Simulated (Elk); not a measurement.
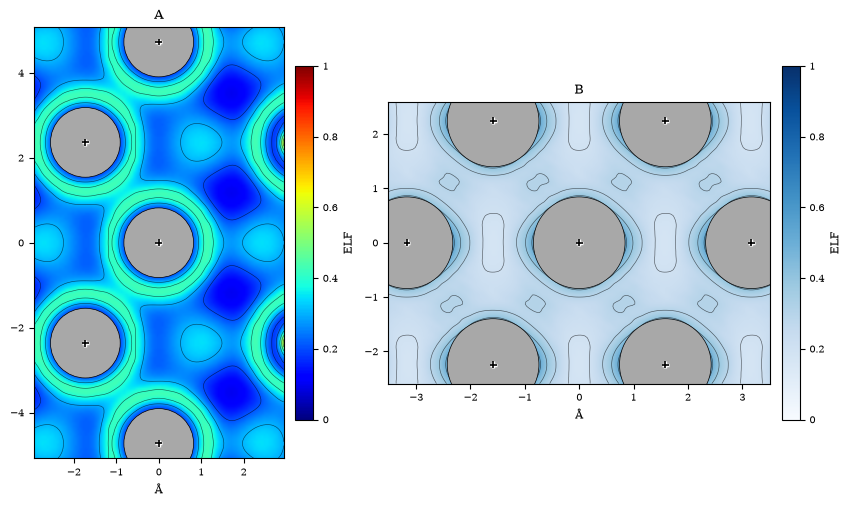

The electron localisation function of 2 systems, each on a plane through atoms (crosses mark nuclei in the plane; grey discs cover the cores).

These are results of Kohn-Sham DFT of a periodic cell, PBEsol, APW+lo converged in Elk, not measurements.

System 1: Ge, the (100) plane of the conventional cell. Space group Cmcm; a structure from a database of computed crystals, not necessarily the ambient phase.

```
Ge
1.0
     2.97611    0.00000    0.00000
     0.00000    5.18938    0.00000
     0.00000    0.00000    4.72760
Ge
4
Cartesian
  0.0000 3.4590 3.5457
  1.4881 0.8643 3.5457
  0.0000 1.7304 1.1819
  1.4881 4.3251 1.1819
```

System 2: Pt, the (101̄) plane of the conventional cell. Space group Im-3m; a structure from a database of computed crystals, not necessarily the ambient phase.

```cif
data_structure
_symmetry_space_group_name_H-M 'P 1'
_symmetry_Int_Tables_number 1
_cell_length_a 3.1684
_cell_length_b 3.1684
_cell_length_c 3.1684
_cell_angle_alpha 90.000
_cell_angle_beta 90.000
_cell_angle_gamma 90.000
_cell_volume 31.81
loop_
_atom_site_label
_atom_site_type_symbol
_atom_site_fract_x
_atom_site_fract_y
_atom_site_fract_z
_atom_site_occupancy
Pt1 Pt 0.00000 0.00000 0.00000 1
Pt2 Pt 0.50000 0.50000 0.50000 1
```

### Which map belongs to which system?

Panel A is system 1, Ge: the plane holds Ge. Ge–Ge (2.93 Å): the ELF is about 0.35 at the midpoint. Panel B is system 2, Pt: the plane holds Pt. Pt–Pt (2.74 Å): the ELF is about 0.30 at the midpoint; no localised pair shows between them.

Timing: of two timed runs behind this (PBEsol single point), the shorter took 40 s of wall time and the longer 3.5 min, on 2 threads of Arm Neoverse V1. Launch command: `OMP_NUM_THREADS=2 elk`. The hosts were shared, so the times are rough.
